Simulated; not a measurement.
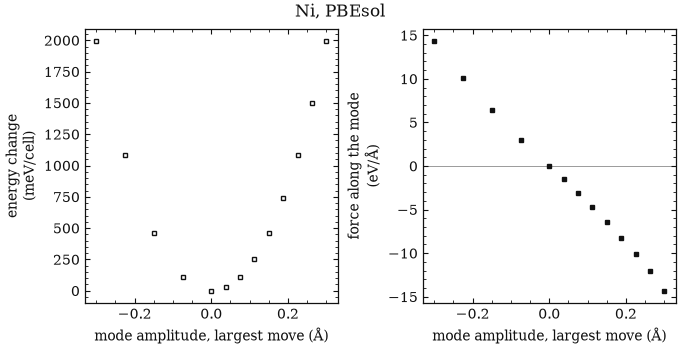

The plot gives the computed energy change and force along the mode against mode amplitude for Ni, space group Fm-3m (No. 225).

The given structure:
```
CELL_PARAMETERS angstrom
0.00000 -1.73158 -1.73158
0.00000 1.73158 -1.73158
3.46315 0.00000 0.00000
ATOMIC_POSITIONS crystal
Ni 0.50000 0.50000 0.50000
Ni 0.00000 0.00000 0.00000
```

Displacement pattern for amplitude 1 (x, y, z for each atom, in the order of the cell):
| atom | x | y | z |
| --- | --- | --- | --- |
| Ni1 | 1.00 | 0.00 | 0.00 |
| Ni2 | −1.00 | 0.00 | 0.00 |

Computed with an electronic-structure code: a normal mode of the cell frozen into a crystal at growing amplitude, by plane-wave density functional theory with PAW datasets, free energies less that of the undisturbed cell; scalar-relativistic. Level: PBEsol, collinear spin.

| setting | value |
| --- | --- |
| wave cutoff | 420 eV |
| k mesh | 24×24×18 |
| occupations | Gaussian |
| smearing width | 0.15 eV |
| k shift | (0, 0, 0) (mesh steps) |
| start | relaxed |

The points at mode amplitude −0.225, −0.075, 0.15 and 0.3 follow from computed ones by symmetry.

Q: Is the given structure stable along this path?

A: Yes: the energy rises on both sides of the starting structure, which is therefore a minimum along this path.

Q: How does the force along the mode vary with mode amplitude?

A: It falls from 14.3 eV/Å at mode amplitude −0.3000 Å to −14.3 eV/Å at 0.3000 Å, and changes sign near 0.000 Å.

Note: state may not be the lowest.

The computed values:

```
mode amplitude, largest move (Å)  energy change (meV/cell)  force along the mode (eV/Å)
                         -0.3000                    1991.9                         14.3
                         -0.2250                    1083.1                         10.1
                         -0.1500                     464.8                          6.4
                         -0.0750                     113.0                          3.0
                          0.0000                       0.0                          0.0
                          0.0375                      28.0                         -1.5
                          0.0750                     113.0                         -3.0
                          0.1125                     257.3                         -4.7
                          0.1500                     464.8                         -6.4
                          0.1875                     739.2                         -8.2
                          0.2250                    1083.1                        -10.1
                          0.2625                    1498.4                        -12.1
                          0.3000                    1991.9                        -14.3
```

Run times: 9 of the runs behind this (PBEsol single point; inputs of 2 atoms) took 13 to 15 s of wall time each (median 14 s), on 2 threads of AMD EPYC 9R45 (Zen 5). Launch command: `dft run input.yaml --threads 2 --pin off --max-ram 5120MiB --backend cpu --events-out ev --progress --plain --runs-dir out`. The hosts were shared, so the times are rough. The program was a development build.
